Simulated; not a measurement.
**Geometry relaxation of MnI₂ (part 2 of 2)**

MnI₂ (C2/m, 3 atoms in the cell); DFT r2SCAN, scalar-relativistic, plane waves, PAW, spin-polarised; cutoff 500 eV, 6×6×4 k-mesh, Gaussian smearing of 0.02 eV, collinear spins. The structure derives from an entry of the Crystallography Open Database. It belongs to a series of runs on one base structure; here: uniaxial strain along a, b, c and atoms relaxed: -1.0 %.

Geometry of the input (Å; fractional positions):
```
4.1170  0.0000  0.0000
-2.0585  3.6104  0.0000
0.0000  0.0000  7.1463
Mn 0.0000  0.0000  0.0000
I  0.3333  0.6667  0.2323
I  0.6667  0.3333  0.7677
```

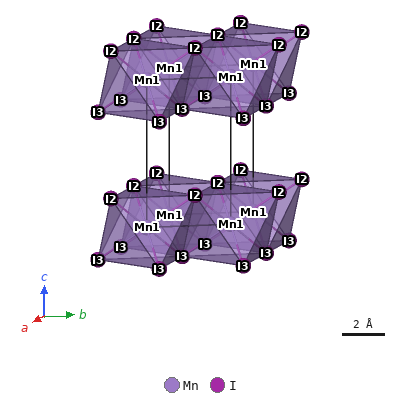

Fig. 1: The geometry at step 1 of the log (polyhedral view of the cell of the calculation, seen slightly off an axis; polyhedra are completed across the faces of the cell; atoms are numbered from 1 in the order of the input).

### Output, continued
```
SCF iter   1: F=—  HF=-18962.531590 eV  |F-HF|=—  |Δ(HF+E_count)|=         —  Δρ=9.55e-5 (↑9.53e-5 ↓9.55e-5)  dr2=3.21e-5  dr2_τ=3.10e-5  dr2_m=9.90e-7  M=5.000 μB ∫|m|=5.006 μB  β_m=1.00  ethr=5.87e-8  ⟨swp⟩=3.0  Hψ=24302  notcnv=0
preconditioner: auto → Resta (q_TF=auto, 2.398 Å⁻¹)  ε∞=3.7  [insulator: Δε(μ)=2.070 eV  Ē_g=10.136 eV  σ=0.020 eV  W_gap=1.00  n_scr=22 (ndim 8)  ℏωp=16.5 eV  f_vac=0.161  D(μ)=0.00/eV (n_scr^D=0)  ε∞_Penn≈3.7]
spin=Collinear: Resta preconditioning applied to the charge; magnetization (m = ρ↑ − ρ↓) channel mixes plain (no charge-response kernel on spin).
SCF iter   2: F=—  HF=-18962.531624 eV  |F-HF|=—  |Δ(HF+E_count)|=   3.38e-5  Δρ=5.64e-5 (↑5.39e-5 ↓5.64e-5)  dr2=9.91e-6  dr2_τ=1.90e-8  dr2_m=5.13e-8  M=5.000 μB ∫|m|=5.006 μB  β_m=1.00  ethr=5.87e-8  ⟨swp⟩=2.5  Hψ=8726  notcnv=0  κ⁻¹=1.0e0(r=1)
SCF iter   3: F=—  HF=-18962.531625 eV  |F-HF|=—  |Δ(HF+E_count)|=   4.45e-7  Δρ=3.10e-5 (↑2.91e-5 ↓3.10e-5)  dr2=3.29e-6  dr2_τ=8.49e-9  dr2_m=2.56e-8  M=5.000 μB ∫|m|=5.006 μB  β_m=1.00  ethr=2.02e-8  ⟨swp⟩=2.4  Hψ=8137  notcnv=0  κ⁻¹=5.7e-2(r=2)
SCF iter   4: F=—  HF=-18962.531626 eV  |F-HF|=—  |Δ(HF+E_count)|=   1.24e-6  Δρ=1.49e-5 (↑1.43e-5 ↓1.49e-5)  dr2=1.16e-6  dr2_τ=2.29e-9  dr2_m=5.77e-9  M=5.000 μB ∫|m|=5.006 μB  β_m=1.00  ethr=6.71e-9  ⟨swp⟩=2.3  Hψ=7925  notcnv=0  κ⁻¹=3.1e-3(r=3)
SCF iter   5: F=—  HF=-18962.531627 eV  |F-HF|=—  |Δ(HF+E_count)|=   6.90e-7  Δρ=6.15e-6 (↑6.01e-6 ↓6.15e-6)  dr2=1.97e-7  dr2_τ=9.03e-10  dr2_m=3.48e-10  M=5.000 μB ∫|m|=5.006 μB  β_m=1.00  ethr=2.36e-9  ⟨swp⟩=2.4  Hψ=7104  notcnv=0  κ⁻¹=1.1e-3(r=4)
SCF iter   6: F=—  HF=-18962.531627 eV  |F-HF|=—  |Δ(HF+E_count)|=   4.97e-8  Δρ=3.11e-6 (↑2.93e-6 ↓3.11e-6)  dr2=2.66e-8  dr2_τ=3.05e-10  dr2_m=8.11e-11  M=5.000 μB ∫|m|=5.006 μB  β_m=1.00  ethr=4.02e-10  ⟨swp⟩=2.0  Hψ=6601  notcnv=0  κ⁻¹=6.7e-5(r=5)
SCF iter   7: F=—  HF=-18962.531627 eV  |F-HF|=—  |Δ(HF+E_count)|=   1.23e-8  Δρ=9.55e-7 (↑8.66e-7 ↓9.55e-7)  dr2=3.14e-9  dr2_τ=2.12e-11  dr2_m=9.49e-11  M=5.000 μB ∫|m|=5.006 μB  β_m=1.00  ethr=5.43e-11  ⟨swp⟩=2.0  Hψ=8664  notcnv=0  κ⁻¹=1.5e-5(r=6)
SCF iter   8: F=-18962.531627 eV  HF=-18962.531627 eV  |F-HF|=7.31e-10  |Δ(HF+E_count)|=   5.95e-9  Δρ=7.44e-7 (↑5.94e-7 ↓7.44e-7)  dr2=2.24e-9  dr2_τ=6.10e-12  dr2_m=3.84e-11  M=5.000 μB ∫|m|=5.006 μB  ethr=6.42e-12  ⟨swp⟩=6.3  Hψ=27431  notcnv=0
SCF 2 converged in 8 iterations: F = -18962.531627 eV  dr2 = 2.24e-9
relax step   2: F+E_penalty+E_count = -18962.53162666 eV  Δ(F+E_penalty+E_count) = +1.411e-6 eV  max|allowed force component| = 8.747e-3 eV/Å  Δτ_max = 0.0030 Å  P = +0.127 GPa  Ω = 106.246 Å³  energy of the carried Pulay correction = -6.323e-6 eV  fix = [a, alpha, beta, gamma]  reactions: a +0.417 GPa; alpha +0.008, beta +0.004, gamma +0.002 GPa/rad  (8 SCF iters, dr2 threshold 7.33e-9 eV, accepted)
Crystal: 3 atoms, lattice volume = 106.281 Å³
iter 1 solved again at ethr=3.42e-8 eV; its pass at ethr=3.10e-3 eV (dr2=1.68e-5 eV) is discarded
SCF iter   1: F=—  HF=-18962.531614 eV  |F-HF|=—  |Δ(HF+E_count)|=         —  Δρ=6.07e-5 (↑6.05e-5 ↓6.07e-5)  dr2=1.90e-5  dr2_τ=1.25e-5  dr2_m=1.27e-7  M=5.000 μB ∫|m|=5.006 μB  β_m=1.00  ethr=3.42e-8  ⟨swp⟩=3.2  Hψ=24408  notcnv=0
preconditioner: auto → Resta (q_TF=auto, 2.398 Å⁻¹)  ε∞=3.7  [insulator: Δε(μ)=2.071 eV  Ē_g=10.136 eV  σ=0.020 eV  W_gap=1.00  n_scr=22 (ndim 8)  ℏωp=16.5 eV  f_vac=0.162  D(μ)=0.00/eV (n_scr^D=0)  ε∞_Penn≈3.7]
spin=Collinear: Resta preconditioning applied to the charge; magnetization (m = ρ↑ − ρ↓) channel mixes plain (no charge-response kernel on spin).
SCF iter   2: F=—  HF=-18962.531632 eV  |F-HF|=—  |Δ(HF+E_count)|=   1.84e-5  Δρ=3.53e-5 (↑3.50e-5 ↓3.53e-5)  dr2=4.33e-6  dr2_τ=6.77e-9  dr2_m=8.11e-9  M=5.000 μB ∫|m|=5.006 μB  β_m=1.00  ethr=3.42e-8  ⟨swp⟩=2.5  Hψ=7817  notcnv=0  κ⁻¹=1.0e0(r=1)
SCF iter   3: F=—  HF=-18962.531632 eV  |F-HF|=—  |Δ(HF+E_count)|=   3.05e-7  Δρ=1.84e-5 (↑1.71e-5 ↓1.84e-5)  dr2=9.32e-7  dr2_τ=3.14e-9  dr2_m=2.75e-9  M=5.000 μB ∫|m|=5.006 μB  β_m=1.00  ethr=8.84e-9  ⟨swp⟩=2.1  Hψ=7451  notcnv=0  κ⁻¹=5.8e-2(r=2)
SCF iter   4: F=—  HF=-18962.531632 eV  |F-HF|=—  |Δ(HF+E_count)|=   2.49e-7  Δρ=9.58e-6 (↑8.87e-6 ↓9.58e-6)  dr2=2.87e-7  dr2_τ=1.15e-9  dr2_m=1.65e-9  M=5.000 μB ∫|m|=5.006 μB  β_m=1.00  ethr=1.90e-9  ⟨swp⟩=2.0  Hψ=7486  notcnv=0  κ⁻¹=1.3e-3(r=3)
SCF iter   5: F=—  HF=-18962.531632 eV  |F-HF|=—  |Δ(HF+E_count)|=   2.69e-7  Δρ=3.67e-6 (↑3.67e-6 ↓2.54e-6)  dr2=4.00e-8  dr2_τ=2.33e-10  dr2_m=9.01e-10  M=5.000 μB ∫|m|=5.006 μB  β_m=1.00  ethr=5.86e-10  ⟨swp⟩=2.6  Hψ=7634  notcnv=0  κ⁻¹=4.1e-4(r=4)
SCF iter   6: F=—  HF=-18962.531632 eV  |F-HF|=—  |Δ(HF+E_count)|=   1.17e-8  Δρ=1.88e-6 (↑1.73e-6 ↓1.88e-6)  dr2=8.78e-9  dr2_τ=1.47e-10  dr2_m=6.08e-11  M=5.000 μB ∫|m|=5.006 μB  β_m=1.00  ethr=8.17e-11  ⟨swp⟩=2.0  Hψ=6588  notcnv=0  κ⁻¹=1.5e-4(r=5)
SCF iter   7: F=-18962.531632 eV  HF=-18962.531632 eV  |F-HF|=7.93e-10  |Δ(HF+E_count)|=  8.55e-10  Δρ=8.42e-7 (↑8.17e-7 ↓8.42e-7)  dr2=2.59e-9  dr2_τ=1.48e-11  dr2_m=3.42e-11  M=5.000 μB ∫|m|=5.006 μB  ethr=9.76e-12  ⟨swp⟩=6.8  Hψ=29834  notcnv=0
SCF 3 converged in 7 iterations: F = -18962.531632 eV  dr2 = 2.59e-9
relax step   3: F+E_penalty+E_count = -18962.53163223 eV  Δ(F+E_penalty+E_count) = -5.570e-6 eV  max|allowed force component| = 1.636e-4 eV/Å  Δτ_max = 0.0019 Å  P = +0.147 GPa  Ω = 106.281 Å³  energy of the carried Pulay correction = -1.597e-5 eV  fix = [a, alpha, beta, gamma]  reactions: a +0.435 GPa; alpha +0.007, beta +0.003, gamma -0.003 GPa/rad  (7 SCF iters, dr2 threshold 4.78e-9 eV, accepted)
Initial wavefunctions: pseudopotential atomic-orbital guess (no wavefunctions were taken with the density)
iter 1 solved again at ethr=7.14e-7 eV; its pass at ethr=3.10e-3 eV (dr2=3.50e-4 eV) is discarded
SCF iter   1: F=—  HF=-18962.531612 eV  |F-HF|=—  |Δ(HF+E_count)|=         —  Δρ=2.94e-5 (↑2.94e-5 ↓2.45e-5)  dr2=3.54e-7  dr2_τ=1.01e-9  dr2_m=4.44e-8  M=5.000 μB ∫|m|=5.006 μB  β_m=1.00  ethr=7.14e-7  ⟨swp⟩=3.4  Hψ=37688  notcnv=0
eigensolver tolerance schedule: the retry pair's looser diagonalisation over-reported the residual by 989.08 of it (diagonalisation noise at 0.30 of the residual, at the tolerance the schedule requests for it); recorded, not acted on — ethr = c·dr2/N_el stays at c = 1.0e-1
preconditioner: auto → Resta (q_TF=auto, 2.398 Å⁻¹)  ε∞=3.7  [insulator: Δε(μ)=2.070 eV  Ē_g=10.136 eV  σ=0.020 eV  W_gap=1.00  n_scr=22 (ndim 8)  ℏωp=16.5 eV  f_vac=0.162  D(μ)=0.00/eV (n_scr^D=0)  ε∞_Penn≈3.7]
spin=Collinear: Resta preconditioning applied to the charge; magnetization (m = ρ↑ − ρ↓) channel mixes plain (no charge-response kernel on spin).
SCF iter   2: F=—  HF=-18962.531647 eV  |F-HF|=—  |Δ(HF+E_count)|=   3.44e-5  Δρ=2.16e-5 (↑2.16e-5 ↓1.71e-5)  dr2=1.17e-7  dr2_τ=1.03e-7  dr2_m=5.57e-8  M=5.000 μB ∫|m|=5.006 μB  β_m=1.00  ethr=7.21e-10  ⟨swp⟩=2.7  Hψ=8379  notcnv=0  κ⁻¹=1.0e0(r=1)
SCF iter   3: F=—  HF=-18962.531648 eV  |F-HF|=—  |Δ(HF+E_count)|=   9.61e-7  Δρ=1.55e-5 (↑1.55e-5 ↓1.41e-5)  dr2=6.02e-8  dr2_τ=6.79e-8  dr2_m=7.70e-9  M=5.000 μB ∫|m|=5.006 μB  β_m=1.00  ethr=2.39e-10  ⟨swp⟩=2.4  Hψ=7878  notcnv=0  κ⁻¹=1.0e-2(r=2)
SCF iter   4: F=—  HF=-18962.531649 eV  |F-HF|=—  |Δ(HF+E_count)|=   8.73e-7  Δρ=1.06e-5 (↑1.06e-5 ↓1.02e-5)  dr2=2.10e-8  dr2_τ=3.56e-8  dr2_m=1.33e-9  M=5.000 μB ∫|m|=5.006 μB  β_m=1.00  ethr=1.23e-10  ⟨swp⟩=2.0  Hψ=6511  notcnv=0  κ⁻¹=2.1e-3(r=3)
SCF iter   5: F=—  HF=-18962.531650 eV  |F-HF|=—  |Δ(HF+E_count)|=   8.94e-7  Δρ=2.61e-6 (↑2.61e-6 ↓1.34e-6)  dr2=8.57e-9  dr2_τ=2.90e-10  dr2_m=7.09e-10  M=5.000 μB ∫|m|=5.006 μB  β_m=1.00  ethr=4.29e-11  ⟨swp⟩=2.0  Hψ=8740  notcnv=0  κ⁻¹=5.3e-5(r=4)
SCF iter   6: F=—  HF=-18962.531650 eV  |F-HF|=—  |Δ(HF+E_count)|=  4.66e-10  Δρ=4.31e-7 (↑4.31e-7 ↓2.21e-7)  dr2=4.06e-10  dr2_τ=7.65e-12  dr2_m=2.63e-11  M=5.000 μB ∫|m|=5.006 μB  β_m=1.00  ethr=1.75e-11  ⟨swp⟩=2.0  Hψ=8613  notcnv=0  κ⁻¹=1.8e-5(r=5)
SCF iter   7: F=—  HF=-18962.531650 eV  |F-HF|=—  |Δ(HF+E_count)|=  2.91e-11  Δρ=2.40e-7 (↑2.40e-7 ↓1.55e-7)  dr2=8.12e-11  dr2_τ=4.60e-12  dr2_m=3.76e-12  M=5.000 μB ∫|m|=5.006 μB  β_m=1.00  ethr=1.00e-12  ⟨swp⟩=2.0  Hψ=8730  notcnv=0  κ⁻¹=1.2e-5(r=6)
SCF iter   8: F=—  HF=-18962.531650 eV  |F-HF|=—  |Δ(HF+E_count)|=  1.31e-10  Δρ=9.25e-8 (↑9.25e-8 ↓7.94e-8)  dr2=1.95e-11  dr2_τ=6.96e-13  dr2_m=1.75e-13  M=5.000 μB ∫|m|=5.006 μB  β_m=1.00  ethr=1.00e-12  ⟨swp⟩=1.0  Hψ=5016  notcnv=0  κ⁻¹=4.2e-6(r=7)
SCF iter   9: F=—  HF=-18962.531650 eV  |F-HF|=—  |Δ(HF+E_count)|=  3.64e-12  Δρ=5.57e-8 (↑5.57e-8 ↓4.46e-8)  dr2=2.78e-12  dr2_τ=5.96e-13  dr2_m=3.97e-13  M=5.000 μB ∫|m|=5.006 μB  β_m=1.00  ethr=1.00e-12  ⟨swp⟩=1.0  Hψ=5016  notcnv=0  κ⁻¹=3.0e-7(r=8)
SCF iter  10: F=-18962.531650 eV  HF=-18962.531650 eV  |F-HF|=1.46e-11  |Δ(HF+E_count)|=  1.09e-11  Δρ=2.15e-8 (↑2.15e-8 ↓2.06e-8)  dr2=6.47e-13  dr2_τ=1.06e-13  dr2_m=2.42e-14  M=5.000 μB ∫|m|=5.006 μB  ethr=1.00e-12  ⟨swp⟩=5.9  Hψ=21001  notcnv=0
SCF 4 converged in 10 iterations: F = -18962.531650 eV  dr2 = 6.47e-13
relax step   4: F+E_penalty+E_count = -18962.53164964 eV  Δ(F+E_penalty+E_count) = -1.742e-5 eV  max|allowed force component| = 1.566e-4 eV/Å  Δτ_max = 0.0000 Å  P = +0.147 GPa  Ω = 106.281 Å³  fix = [a, alpha, beta, gamma]  reactions: a +0.435 GPa; alpha +0.007, beta +0.003, gamma -0.003 GPa/rad  stress off target by 5.18e-3 GPa on what of the cell is left free  SCF on the basis re-selected at this cell (its energy is not comparable with the rows above)  (10 SCF iters)
basis re-selected at this cell: Δ(F+E_penalty+E_count) = -1.742e-5 eV, ΔP = +0.000 GPa vs the last step (what re-selecting the basis moved, of the pressure what is left beyond the Pulay correction that the steps carried, after the strain that the cell walked since its last selection, with what the two solves' SCF thresholds leave and, on support functions, any second-order correction that the steps lacked; it is no measure of the basis error at this ecutwfc). This SCF's stress stands 5.18e-3 GPa from its target on what of the cell is left free (relax.cell.stress_tol is 1.50e-2 GPa) and its largest allowed force component is 1.57e-4 eV/Å (relax.f_tol is 8.00e-3 eV/Å): within both
SCF converged after 10 iterations
Stability not checked: this state was not tested for a lower state beside it, because the mixer in use, unlike msr1, does not test its closes by its own steps (another_mixer; see scf.mixing.algorithm and scf.lower_state_search)
Magnetization: 5.0000 μB (27.0000 up, 22.0000 down)
Absolute magnetization: 5.0055 μB (∫|ρ↑−ρ↓|, with the PAW one-centre terms)
Spin contamination: 0.0124 ħ² per cell (⟨S²⟩ above its minimum at these occupations)
Per-site moments (μB) at R_I (Å): [(4.56918514865402, 1.1989630580093558), (0.08184679337399461, 1.1989630580093558), (0.08184679337399448, 1.198963058009356)]
Free energy (F): -18962.531650 eV
Harris-Foulkes:  -18962.531650 eV  (|F-HF|=1.46e-11)
Internal energy: -18962.531650 eV  (E = F + TS)
E sigma→0 (E₀):  -18962.531650 eV
Fermi energy:    6.721960 eV
--- Per-component energies (eV) ---
  E_band       = -1179.510639
  E_kinetic    = 674.681958
  E_local      = -7332.832548  (includes V_loc(G=0)·N_el)
  E_nonlocal   = 75.705271
  E_hartree    = 3497.799076
  E_xc         = -347.464804
  E_vxc        = -434.483314  (∫ρ·V_xc dr)
  E_paw        = -10997.574755  (= ΣΔE_a)
  E_vpaw       = -1185.113123  (= ΣTr[D̂ρ^β])
  E_aug_tail   = -0.000065  (compensation charges beyond the density's cutoff)
  E_vtau       = 26.933040  (kinetic-family band-sum trace: ∫τ·v_τ [+ j·A + Jᵃ·Aᵃ] dr)
  E_ewald      = -4532.708845
  E_core_change = -0.136937  (= ΣΔE_core)
  E_smearing   = -0.000000  (= −TS)
  E_closure    = 0.000000  (closes the sum)
  Σ components = -18962.531650   (vs F -18962.531650, Δ=0.00e0)
--- Forces (eV/Å), atoms counted from 1 ---
  atom   1  Mn     0.00000000     0.00000000     0.00000000
  atom   2  I      0.00015294    -0.00015663    -0.00014248
  atom   3  I     -0.00015294     0.00015663     0.00014248
  max |Σ_I F_I| component: 0.00e0 eV/Å
--- Stress (GPa, compression-positive) ---
        0.433605       0.001757       0.000636
        0.001757       0.003370      -0.006201
        0.000636      -0.006201       0.005178
  P = ⅓ Tr σ = 0.1474 GPa (1.474 kbar)
--- Band table (eV; the first three rows and the last of 152) ---
  k-point 0 ↑: bands = ["-79.3085", "-46.8000", "-46.7961", "-46.7908", "-39.6108", "-39.6107", "-39.6101", "-39.6100", "-39.6001", "-39.5993", "-39.5986", "-39.5978", "-39.5935", "-39.5932", "-7.5389", "-6.8327", "1.0814", "1.9423", "1.9587", "2.6572", "2.6623", "3.0020", "4.7182", "4.8182", "4.8660", "5.5685", "5.6156", "9.1581", "10.3612", "12.2209", "12.3559", "13.6788", "14.8537"]
  k-point 1 ↑: bands = ["-79.3085", "-46.8000", "-46.7961", "-46.7908", "-39.6108", "-39.6107", "-39.6101", "-39.6100", "-39.6000", "-39.5993", "-39.5986", "-39.5978", "-39.5935", "-39.5932", "-7.4962", "-6.8916", "1.2852", "1.9452", "1.9614", "2.6570", "2.6621", "3.0463", "4.2130", "4.7828", "4.8336", "5.6053", "5.6524", "9.6638", "10.4042", "12.1585", "12.2923", "13.5777", "14.6241"]
  k-point 2 ↑: bands = ["-79.3085", "-46.8000", "-46.7961", "-46.7908", "-39.6108", "-39.6107", "-39.6101", "-39.6100", "-39.6000", "-39.5994", "-39.5985", "-39.5978", "-39.5934", "-39.5933", "-7.4438", "-6.9600", "1.5348", "1.9480", "1.9642", "2.6568", "2.6619", "3.2048", "3.5906", "4.7527", "4.8037", "5.6396", "5.6866", "10.1748", "10.4360", "12.0996", "12.2325", "13.4821", "14.2278"]
  k-point 75 ↓: bands = ["-73.0034", "-40.5176", "-40.5162", "-40.5058", "-39.5901", "-39.5886", "-39.5882", "-39.5874", "-39.5792", "-39.5784", "-39.5776", "-39.5768", "-39.5716", "-39.5715", "-6.6098", "-6.5338", "1.4050", "1.9164", "3.7976", "3.8030", "3.8500", "3.8929", "7.7661", "8.5486", "8.5988", "9.0496", "9.3063", "10.1354", "11.0273", "12.0714", "13.2358", "14.0673", "15.8121"]
--- Relaxed structure (3 steps of the walk, 3 accepted, 1 SCFs on fresh bases) ---
  F+E_penalty+E_count = -18962.53164964 eV   max|allowed force component| = 1.566e-4 eV/Å   (the final SCF, on the basis selected at the relaxed cell)
  cell:  # Å, volume = 106.2814 Å³
    - [4.116985352643613, -0.0002269689651395069, 1.1575755062714583e-112]
    - [-2.0586917190909086, 3.6112435388169497, -2.3596883331546544e-112]
    - [2.0093349679761708e-112, -3.5250304302173136e-112, 7.148829305691959]
  atoms:
    - { symbol: Mn, position: [0.0, 0.0, 0.0] }
    - { symbol: I, position: [0.3332520275988157, 0.6665487340989957, 0.23243423227373577] }
    - { symbol: I, position: [0.6667479724011844, 0.3334512659010045, 0.7675657677262643] }
--- Löwdin populations: 3 sites ---
  site symbol       q [e]    m [muB]
     0     Mn     13.9202     4.7040
     1      I     17.4475     0.1361
     2      I     17.4475     0.1361
  spilling = 0.003771 (of n_electrons = 49.000000)
```

### File populations.tsv
```
# site	symbol	l	j	q_up	q_dn
# orbitals = lowdin
# n_electrons = 49.000000
# spilling = 0.003771
0	Mn	0_3S	-	0.999875	0.999919
0	Mn	0_4S	-	0.323559	0.253199
0	Mn	1_3P	-	2.999884	2.999677
0	Mn	2_3D	-	4.988779	0.355309
1	I	0_5S	-	0.979547	0.970467
1	I	1_5P	-	2.812449	2.685559
1	I	2_4D	-	4.999820	4.999663
2	I	0_5S	-	0.979547	0.970467
2	I	1_5P	-	2.812449	2.685559
2	I	2_4D	-	4.999820	4.999663
```

### Trajectory as extended XYZ (Å, eV, eV/Å), 4 frames, from step=1 to step=4
```
3
Lattice="4.1170 0.0000 0.0000 -2.0585 3.6104 0.0000 0.0000 0.0000 7.1463" Properties=species:S:1:pos:R:3:forces:R:3 step=1 energy=-18962.53163 pressure_GPa=0.18
Mn    0.0000    0.0000    0.0000    0.0000   0.0000   0.0000
I     0.0000    2.4070    1.6600    0.0000  -0.0010   0.0097
I     2.0585    1.2035    5.4864    0.0000   0.0010  -0.0097
3
Lattice="4.1170 -0.0000 0.0000 -2.0585 3.6105 0.0000 0.0000 0.0000 7.1478" Properties=species:S:1:pos:R:3:forces:R:3 step=2 energy=-18962.53163 pressure_GPa=0.13
Mn    0.0000    0.0000    0.0000    0.0000   0.0000   0.0000
I     0.0000    2.4067    1.6633    0.0000  -0.0003  -0.0087
I     2.0585    1.2038    5.4845    0.0000   0.0003   0.0087
3
Lattice="4.1170 -0.0002 0.0000 -2.0587 3.6112 0.0000 0.0000 0.0000 7.1488" Properties=species:S:1:pos:R:3:forces:R:3 step=3 energy=-18962.53163 pressure_GPa=0.15
Mn    0.0000    0.0000    0.0000    0.0000   0.0000   0.0000
I    -0.0002    2.4070    1.6616    0.0002  -0.0002  -0.0002
I     2.0585    1.2040    5.4872   -0.0002   0.0002   0.0002
3
Lattice="4.1170 -0.0002 0.0000 -2.0587 3.6112 0.0000 0.0000 0.0000 7.1488" Properties=species:S:1:pos:R:3:forces:R:3 step=4 energy=-18962.53165 pressure_GPa=0.15
Mn    0.0000    0.0000    0.0000    0.0000   0.0000   0.0000
I    -0.0002    2.4070    1.6616    0.0002  -0.0002  -0.0001
I     2.0585    1.2040    5.4872   -0.0002   0.0002   0.0001
```

### Results in brief

| quantity | value |
| --- | --- |
| outcome | converged |
| space group (tolerance 0.01 Å) | C2/m (12) |
| electrons treated | 49 |
| free energy | −18962.5316 eV |
| Fermi energy | 6.722 eV |
| gap on the k-point mesh | 2.07 eV |
| net moment of the cell | 5.00 μB |
| integrated absolute moment | 5.01 μB |
| pressure | 0.15 GPa |
| final volume | 106.28 Å³ |
| largest force (length of the vector) at the end | under 0.001 eV/Å |
| final cell | a = 4.117 Å, b = 4.157 Å, c = 7.149 Å, α = 90.00°, β = 90.00°, γ = 119.69° |
| hardware | 1 thread of Arm Neoverse V1, 24 GiB of memory available, shared host |
| wall time | 7.3 min |
| peak memory | 0.94 GiB |

### Notes

The electronic state found may not be the lowest one.
